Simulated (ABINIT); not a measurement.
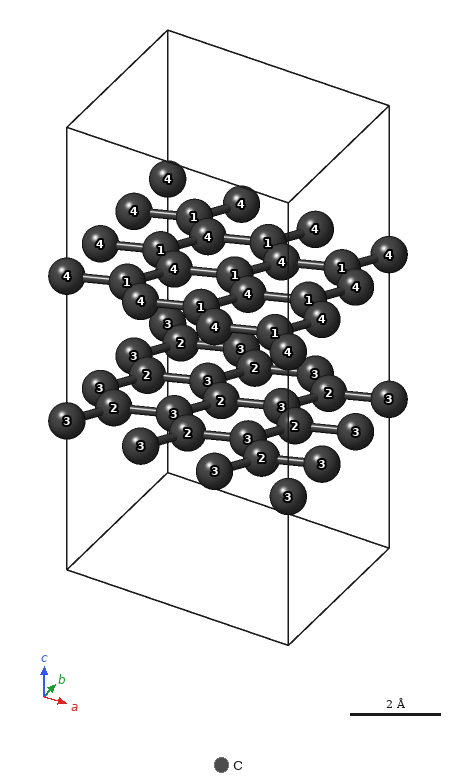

*The structure as given in the input (ball-and-stick view of the 3 × 3 repeat of the cell, with the vacuum cut short, seen slightly off an axis; atoms are numbered from 1 in the order of the input). An atom can appear more than once, as a periodic image.*

## Single-point calculation of C

The run: single-point calculation of C (4 atoms in the cell). Method and program: Kohn-Sham DFT of a periodic cell, LDA, PseudoDojo NC SR LDA v0.4.1 standard, no spin polarisation (ABINIT 10.8.3).

The structure derives from a Materials Project entry.

### What the program printed
```
.Version 10.8.3 of ABINIT
 Symmetries : space group P-3 m 1 (#164); Bravais hP (primitive hexag.)
================================================================================
 Values of the parameters that define the memory need of the present run
     intxc =       0    ionmov =       0      iscf =       7    lmnmax =       4
     lnmax =       4     mgfft =     240  mpssoang =       2    mqgrid =   11431
     natom =       4  nloc_mem =       1    nspden =       1   nspinor =       1
    nsppol =       1      nsym =      12    n1xccc =    2501    ntypat =       1
    occopt =       3   xclevel =       1
       mpw =        7052          nfft =      138240          nkpt =          24
================================================================================
================================================================================

--------------------------------------------------------------------------------
------------- Echo of variables that govern the present computation ------------
--------------------------------------------------------------------------------
 -outvars: echo values of preprocessed input variables --------
            acell      4.6415972893E+00  4.6415972893E+00  4.5606575052E+01 Bohr
              amu      1.20110000E+01
             ecut      3.10000000E+01 Hartree
           enunit           2
              ixc           7
         kptrlatt        9    0    0      0    9    0      0    0    2
          kptrlen      4.17743756E+01
            natom           4
            nband          12
            ngfft          24      24     240
             nkpt          24
            nstep         100
             nsym          12
           ntypat           1
           occopt           3
        prtebands           0
           prteig           0
           prtelf           1
           prtpot           1
         prtvclmb           1
           prtvha           1
            prtwf           0
            rprim      1.0000000000E+00  0.0000000000E+00  0.0000000000E+00
                      -5.0000000000E-01  8.6602540380E-01  0.0000000000E+00
                       0.0000000000E+00  0.0000000000E+00  1.0000000000E+00
          spgroup         164
           tolvrs      1.00000000E-10
           tsmear      1.83746611E-03 Hartree
            typat      1  1  1  1
           xangst      1.2281137526E+00  7.0905180519E-01  1.3767831537E+01
                      -4.0502082756E-10  1.4181036111E+00  1.0366128615E+01
                      -4.0502071508E-10 -7.1695229974E-10  1.0366289589E+01
                      -4.0502071508E-10 -7.1695229974E-10  1.3767670563E+01
            xcart      2.3207986439E+00  1.3399137209E+00  2.6017430952E+01
                      -7.6537843938E-10  2.6798274431E+00  1.9589144069E+01
                      -7.6537822683E-10 -1.3548434918E-09  1.9589448265E+01
                      -7.6537822683E-10 -1.3548434918E-09  2.6017126756E+01
             xred      6.6666666633E-01  3.3333333300E-01  5.7047543961E-01
                       3.3333333300E-01  6.6666666633E-01  4.2952455971E-01
                      -3.3341916265E-10 -3.3704744551E-10  4.2953122971E-01
                      -3.3341916265E-10 -3.3704744551E-10  5.7046876961E-01
            znucl        6.00000

================================================================================

 chkinp: Checking input parameters for consistency.

================================================================================
== DATASET  1 ==================================================================

--- !DatasetInfo
iteration_state: {dtset: 1, }
dimensions: {natom: 4, nkpt: 24, mband: 12, nsppol: 1, nspinor: 1, nspden: 1, mpw: 7052, }
cutoff_energies: {ecut:  31.0, pawecutdg:  -1.0, }
electrons: {nelect:   1.60000000E+01, charge:   0.00000000E+00, occopt:   3.00000000E+00, tsmear:   1.83746611E-03, }
meta: {optdriver: 0, ionmov: 0, optcell: 0, iscf: 7, paral_kgb: 0, }
...

 Exchange-correlation functional for the present dataset will be:
  LDA: Perdew-Wang 92 LSD fit to Ceperley-Alder data - ixc=7
  J.P.Perdew and Y.Wang, PRB 45, 13244 (1992)

 Real(R)+Recip(G) space primitive vectors, cartesian coordinates (Bohr,Bohr^-1):
 R(1)=  4.6415973  0.0000000  0.0000000  G(1)=  0.2154431  0.1243861  0.0000000
 R(2)= -2.3207986  4.0197412  0.0000000  G(2)=  0.0000000  0.2487722  0.0000000
 R(3)=  0.0000000  0.0000000 45.6065751  G(3)=  0.0000000  0.0000000  0.0219267
 Unit cell volume ucvol=  8.5092838E+02 bohr^3
 Angles (23,13,12)=  9.00000000E+01  9.00000000E+01  1.20000000E+02 degrees

 getcut: wavevector=  0.0000  0.0000  0.0000  ngfft=  24  24 240
         ecut(hartree)=     31.000   => boxcut(ratio)=   2.06299

--- Pseudopotential description ------------------------------------------------
- pspini: atom type   1  psp file is ./C.upf
12 -1012 1 -1 1234                            pspcod,pspxc,lmax,lloc,mmax
     nproj     2     2

   2.78465922E+02                                ecore*ucvol(ha*bohr**3)
--------------------------------------------------------------------------------

================================================================================

--- !BeginCycle
iteration_state: {dtset: 1, }
solver: {iscf: 7, nstep: 100, nline: 4, wfoptalg: 0, }
tolerances: {tolvrs: 1.00E-10, }
...

     iter   Etot(hartree)      deltaE(h)  residm     vres2
 ETOT  1  -24.014367682427    -2.401E+01 9.812E-02 7.937E+02
 ETOT  2  -24.117354005306    -1.030E-01 1.234E-02 4.978E+02
 ETOT  3  -24.118093405440    -7.394E-04 1.671E-03 4.283E+02
 ETOT  4  -24.118547775706    -4.544E-04 1.004E-03 3.400E+02
 ETOT  5  -24.118713876416    -1.661E-04 9.518E-04 2.923E+02
 ETOT  6  -24.119030281971    -3.164E-04 5.846E-04 2.220E+02
 ETOT  7  -24.119176653897    -1.464E-04 7.865E-04 1.617E+02
 ETOT  8  -24.119215753940    -3.910E-05 3.546E-04 1.224E+02
 ETOT  9  -24.119229460633    -1.371E-05 5.384E-04 8.922E+01
 ETOT 10  -24.119236954943    -7.494E-06 3.774E-04 6.913E+01
 ETOT 11  -24.119241549712    -4.595E-06 5.560E-04 4.900E+01
 ETOT 12  -24.119246947787    -5.398E-06 1.453E-03 3.070E+01
 ETOT 13  -24.119248298333    -1.351E-06 5.937E-03 1.449E+01
 ETOT 14  -24.119250029645    -1.731E-06 3.413E-03 2.723E+00
 ETOT 15  -24.119250007067     2.258E-08 2.650E-03 3.596E-01
 ETOT 16  -24.119250939183    -9.321E-07 2.134E-04 1.335E-02
 ETOT 17  -24.119250976672    -3.749E-08 6.303E-05 8.559E-04
 ETOT 18  -24.119250979205    -2.534E-09 1.387E-02 5.204E-04
 ETOT 19  -24.119250979520    -3.144E-10 1.408E-04 3.743E-04
 ETOT 20  -24.119250979783    -2.635E-10 3.280E-05 2.574E-04
 ETOT 21  -24.119250979936    -1.522E-10 8.165E-06 1.356E-04
 ETOT 22  -24.119250980030    -9.458E-11 2.066E-06 5.327E-05
 ETOT 23  -24.119250980041    -1.111E-11 4.044E-06 3.624E-05
 ETOT 24  -24.119250980040     9.024E-13 1.035E-06 2.334E-05
 ETOT 25  -24.119250980045    -5.056E-12 2.023E-06 2.047E-05
 ETOT 26  -24.119250980042     3.155E-12 5.214E-07 1.163E-05
 ETOT 27  -24.119250980038     4.391E-12 1.015E-06 4.363E-06
 ETOT 28  -24.119250980039    -1.556E-12 2.631E-07 6.585E-07
 ETOT 29  -24.119250980046    -6.523E-12 5.115E-07 5.631E-08
 ETOT 30  -24.119250980044     2.196E-12 1.333E-07 2.494E-09
 ETOT 31  -24.119250980039     4.860E-12 2.590E-07 1.435E-09
 ETOT 32  -24.119250980040    -1.492E-12 6.774E-08 4.278E-10
 ETOT 33  -24.119250980045    -5.059E-12 1.314E-07 2.383E-10
 ETOT 34  -24.119250980045     5.294E-13 3.445E-08 8.344E-11

 At SCF step   34       vres2   =  8.34E-11 < tolvrs=  1.00E-10 =>converged.

 Compute ELF
--------------------------------------------------------------------------------

 Compute kinetic energy density

 Compute gradient of the electron density
 Electron Localization Function (ELF) [min:0;max:1]
)     Maximum=    9.4290E-01  at reduced coord.    0.6667    0.8333    0.4292
)     Minimum=    0.0000E+00  at reduced coord.    0.0000    0.0000    0.0000
   Integrated=    9.1056E+01

--------------------------------------------------------------------------------
 End of ELF section

 Cartesian components of stress tensor (hartree/bohr^3)
  sigma(1 1)=  7.26126264E-05  sigma(3 2)=  0.00000000E+00
  sigma(2 2)=  7.26126264E-05  sigma(3 1)=  0.00000000E+00
  sigma(3 3)=  4.30663981E-05  sigma(2 1)=  0.00000000E+00

--- !ResultsGS
iteration_state: {dtset: 1, }
comment   : Summary of ground state results
lattice_vectors:
- [  4.6415973,   0.0000000,   0.0000000, ]
- [ -2.3207986,   4.0197412,   0.0000000, ]
- [  0.0000000,   0.0000000,  45.6065751, ]
lattice_lengths: [   4.64160,    4.64160,   45.60658, ]
lattice_angles: [ 90.000,  90.000, 120.000, ] # degrees, (23, 13, 12)
lattice_volume:   8.5092838E+02
convergence: {deltae:  5.294E-13, res2:  8.344E-11, residm:  3.445E-08, diffor: null, }
etotal    :  -2.41192510E+01
entropy   :   0.00000000E+00
fermie    :  -7.08496777E-02
cartesian_stress_tensor: # hartree/bohr^3
- [  7.26126264E-05,   0.00000000E+00,   0.00000000E+00, ]
- [  0.00000000E+00,   7.26126264E-05,   0.00000000E+00, ]
- [  0.00000000E+00,   0.00000000E+00,   4.30663981E-05, ]
pressure_GPa:  -1.8466E+00
xred      :
- [  6.6667E-01,   3.3333E-01,   5.7048E-01,  C]
- [  3.3333E-01,   6.6667E-01,   4.2952E-01,  C]
- [ -3.3342E-10,  -3.3705E-10,   4.2953E-01,  C]
- [ -3.3342E-10,  -3.3705E-10,   5.7047E-01,  C]
cartesian_forces: # hartree/bohr
- [  1.62431296E-27,  -1.47368182E-27,  -3.69643166E-05, ]
- [ -1.16022354E-27,  -3.08133472E-27,   3.69643166E-05, ]
- [  2.32044708E-28,   4.15310332E-27,   6.69030501E-04, ]
- [ -6.96134125E-28,   4.01913224E-28,  -6.69030501E-04, ]
force_length_stats: {min:   3.69643166E-05, max:   6.69030501E-04, mean:   3.52997409E-04, }
...

 Integrated electronic density in atomic spheres:
 ------------------------------------------------
 Atom  Sphere_radius  Integrated_density
    1        2.00000          4.76541908
    2        2.00000          4.76541908
    3        2.00000          4.76372278
    4        2.00000          4.76372278
================================================================================

 ----iterations are completed or convergence reached----

 Mean square residual over all n,k,spin=   15.690E-11; max=  34.452E-09
 reduced coordinates (array xred) for    4 atoms
       0.666666666333      0.333333332996      0.570475439614
       0.333333333000      0.666666666330      0.429524559709
      -0.000000000333     -0.000000000337      0.429531229709
      -0.000000000333     -0.000000000337      0.570468769613
 rms dE/dt=  1.2476E-02; max dE/dt=  3.0512E-02; dE/dt below (all hartree)
    1      -0.000000000000      0.000000000000      0.001685815881
    2       0.000000000000      0.000000000000     -0.001685815881
    3       0.000000000000     -0.000000000000     -0.030512189770
    4       0.000000000000      0.000000000000      0.030512189770

 cartesian coordinates (angstrom) at end:
    1      1.22811375259498     0.70905180518582    13.76783153685924
    2     -0.00000000040502     1.41810361108859    10.36612861548380
    3     -0.00000000040502    -0.00000000071695    10.36628958902162
    4     -0.00000000040502    -0.00000000071695    13.76767056332142

 cartesian forces (hartree/bohr) at end:
    1      0.00000000000000    -0.00000000000000    -0.00003696431663
    2     -0.00000000000000    -0.00000000000000     0.00003696431663
    3      0.00000000000000     0.00000000000000     0.00066903050131
    4     -0.00000000000000     0.00000000000000    -0.00066903050131
 frms,max,avg= 2.7354712E-04 6.6903050E-04   0.000E+00  0.000E+00  0.000E+00 h/b

 cartesian forces (eV/Angstrom) at end:
    1      0.00000000000000    -0.00000000000000    -0.00190078158519
    2     -0.00000000000000    -0.00000000000000     0.00190078158519
    3      0.00000000000000     0.00000000000000     0.03440293160538
    4     -0.00000000000000     0.00000000000000    -0.03440293160538
 frms,max,avg= 1.4066359E-02 3.4402932E-02   0.000E+00  0.000E+00  0.000E+00 e/A
 length scales=  4.641597289262  4.641597289262 45.606575052410 bohr
              =  2.456227506000  2.456227506000 24.133960168700 angstroms
 Fermi (or HOMO) energy (hartree) =  -0.07085   Average Vxc (hartree)=  -0.12523
 Eigenvalues (hartree) for nkpt=  24  k points:
 kpt#   1, nband= 12, wtk=  0.00617, kpt=  0.0000  0.0000  0.0000 (reduced coord)
  -0.78646   -0.78118   -0.37181   -0.33699   -0.18117   -0.18117   -0.18091   -0.18091
   0.05655    0.07574    0.09839    0.12279
      occupation numbers for kpt#   1
   2.00000    2.00000    2.00000    2.00000    2.00000    2.00000    2.00000    2.00000
   0.00000    0.00000    0.00000    0.00000
 prteigrs : prtvol=0 or 1, do not print more k-points.

 Fermi (or HOMO) energy (eV) =  -1.92792   Average Vxc (eV)=  -3.40765
 Eigenvalues (   eV  ) for nkpt=  24  k points:
 kpt#   1, nband= 12, wtk=  0.00617, kpt=  0.0000  0.0000  0.0000 (reduced coord)
 -21.40080  -21.25710  -10.11752   -9.17009   -4.92981   -4.92981   -4.92288   -4.92288
   1.53874    2.06097    2.67739    3.34132
 prteigrs : prtvol=0 or 1, do not print more k-points.

--- !EnergyTerms
iteration_state     : {dtset: 1, }
comment             : Components of total free energy in Hartree
kinetic             :  1.69204670247883E+01
hartree             :  1.87759284515694E+02
xc                  : -8.55619591057391E+00
Ewald energy        :  1.68949937844262E+02
psp_core            :  3.27249543010388E-01
local_psp           : -3.88223861961199E+02
non_local_psp       : -1.29600401684785E+00
internal            : -2.41191229608662E+01
'-kT*entropy'       : -1.28019178681737E-04
total_energy        : -2.41192509800449E+01
total_energy_eV     : -6.56318254381756E+02
band_energy         : -6.48615109211976E+00
...

 Cartesian components of stress tensor (hartree/bohr^3)
  sigma(1 1)=  7.26126264E-05  sigma(3 2)=  0.00000000E+00
  sigma(2 2)=  7.26126264E-05  sigma(3 1)=  0.00000000E+00
  sigma(3 3)=  4.30663981E-05  sigma(2 1)=  0.00000000E+00

-Cartesian components of stress tensor (GPa)         [Pressure= -1.8466E+00 GPa]
- sigma(1 1)=  2.13633723E+00  sigma(3 2)=  0.00000000E+00
- sigma(2 2)=  2.13633723E+00  sigma(3 1)=  0.00000000E+00
- sigma(3 3)=  1.26705718E+00  sigma(2 1)=  0.00000000E+00

== END DATASET(S) ==============================================================
================================================================================

 -outvars: echo values of variables after computation  --------
            acell      4.6415972893E+00  4.6415972893E+00  4.5606575052E+01 Bohr
           etotal     -2.4119250980E+01
            fcart      1.6243129584E-27 -1.4736818231E-27 -3.6964316629E-05
                      -1.1602235417E-27 -3.0813347210E-27  3.6964316629E-05
                       2.3204470835E-28  4.1531033196E-27  6.6903050131E-04
                      -6.9613412505E-28  4.0191322448E-28 -6.6903050131E-04
            rprim      1.0000000000E+00  0.0000000000E+00  0.0000000000E+00
                      -5.0000000000E-01  8.6602540380E-01  0.0000000000E+00
                       0.0000000000E+00  0.0000000000E+00  1.0000000000E+00
           strten      7.2612626408E-05  7.2612626391E-05  4.3066398102E-05
                       0.0000000000E+00  0.0000000000E+00  0.0000000000E+00
           xangst      1.2281137526E+00  7.0905180519E-01  1.3767831537E+01
                      -4.0502082756E-10  1.4181036111E+00  1.0366128615E+01
                      -4.0502071508E-10 -7.1695229974E-10  1.0366289589E+01
                      -4.0502071508E-10 -7.1695229974E-10  1.3767670563E+01
             xred      6.6666666633E-01  3.3333333300E-01  5.7047543961E-01
                       3.3333333300E-01  6.6666666633E-01  4.2952455971E-01
                      -3.3341916265E-10 -3.3704744551E-10  4.2953122971E-01
                      -3.3341916265E-10 -3.3704744551E-10  5.7046876961E-01
 Calculation completed.
```

This output came from the following input.

### The input
```
# Pseudopotentials
pp_dirpath "./"
pseudos "C.upf"

# Structure
acell 2.456227506 2.456227506 24.1339601687 Angstrom
rprim
     1.0000000000     0.0000000000     0.0000000000
    -0.5000000000     0.8660254038     0.0000000000
     0.0000000000     0.0000000000     1.0000000000
ntypat 1
znucl 6
natom 4
typat 1 1 1 1
xcart
     2.3207986433     1.3399137212    26.0174309523
    -0.0000000002     2.6798274428    19.5891440692
     0.0000000000     0.0000000000    19.5894482651
     0.0000000000     0.0000000000    26.0171267564

# Plane-wave basis
ecut 31.0

# k points
kptopt 1
ngkpt 9 9 2
nshiftk 1
shiftk 0.0 0.0 0.0

# Exchange and correlation
ixc 7

# Bands and occupations
nband 12
occopt 3
tsmear 0.05 eV

# SCF cycle
nstep 100
tolvrs 1.0e-10

# Output
iomode 3
prtwf 0
prteig 0
prtebands 0
enunit 2
prtden 1
prtvha 1
prtvclmb 1
prtpot 1
prtelf 1
```

Launch command:
```bash
abinit run.abi > log 2>&1
```

### Key numbers

| quantity | value |
| --- | --- |
| outcome | converged |
| space group (tolerance 0.01 Å) | P-3m1 (164) |
| electrons treated | 16 |
| free energy | −656.3183 eV |
| Fermi energy | −1.928 eV |
| gap on the k-point mesh | none (metallic) |
| pressure | −1.85 GPa |
| largest force (length of the vector) | 0.034 eV/Å |
| hardware | 1 thread of Arm Neoverse V1, 112 GiB of memory available, shared host |
| wall time | 2.7 min |
| peak memory | 0.11 GiB |

### Notes

Points of doubt noted for this run: cutoff too low for stress.
